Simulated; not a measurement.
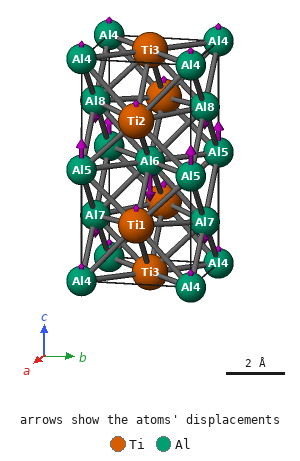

One vibrational mode of crystalline Ti$_{3}$Al$_{5}$ at the zone centre. The purple arrows give the relative displacements of the atoms. Style: ball-and-stick. Shown: the cell of the calculation, slightly off an axis.

These are results of DFT LDA, scalar-relativistic, plane waves, PAW, not measurements. Set-up: plane-wave cutoff 420 eV; k-point mesh 10 × 10 × 6; occupations fermi dirac; smearing width 0.15 eV; no spin polarisation.

The frequencies depend somewhat on the k-mesh and the smearing.

Give the symmetry, activity and frequency of this mode.

This is the B₁u mode at 36.0 meV, optical level 12 of 21, counted from below, infrared-active by symmetry. The Ti (1f) atoms hardly move; the Al (1h) and Al (2s) sublattices move against the Al (1c) and Ti (2r) and Al (1a) sublattices, along c; the kinetic energy is shared as Al 89 %, Ti 11 %. In this calculation the crystal has no gap, so free carriers would screen its infrared response.

Run time: the LDA phonon run behind this took 5.3 min of wall time on 4 threads of Arm Neoverse V2, with a peak memory of 2.3 GiB. Launch command: `dft run input.yaml --threads 4 --pin off --max-ram 12288MiB --backend cpu --events-out ev --progress --plain --runs-dir out`. The host was shared with other jobs. The program was a development build.
